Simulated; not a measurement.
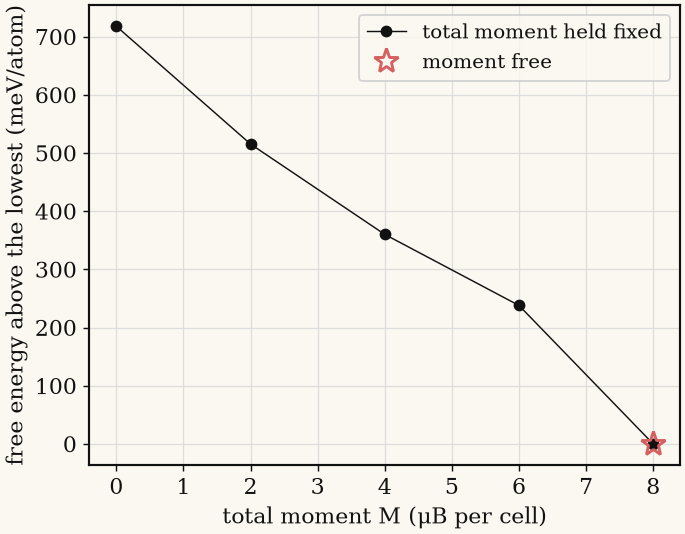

Fixed-spin-moment scan.
- system: CrCl₂ (Pnnm, 6 atoms in the cell)
- method: DFT, PBE, PAW, plane waves, scalar-relativistic; cutoff 420 eV, 4×4×6 k-mesh, Fermi–Dirac smearing of 0.05 eV, collinear spins

> Which total moment is preferred in this cell?

Among the held moments the energy is lowest at M = 8 μB (the edge of the range scanned). The best free run ends at M = 8.0 μB, at or below every held value. Antiparallel orders weren't tried, and these are the states found from these starts; lower ones may exist.

> How far does the point at M = 0 lie above the minimum?

About 720 meV/atom. That run is non-magnetic, so this is the energy of forming the moments, not the difference to an antiparallel order, which the scan doesn't reach.

Cost: 7 timed runs behind this (inputs of 6 atoms) took 6 to 25 s of wall time each (median 13 s), on 2 threads (processor not recorded). The program was a development build.
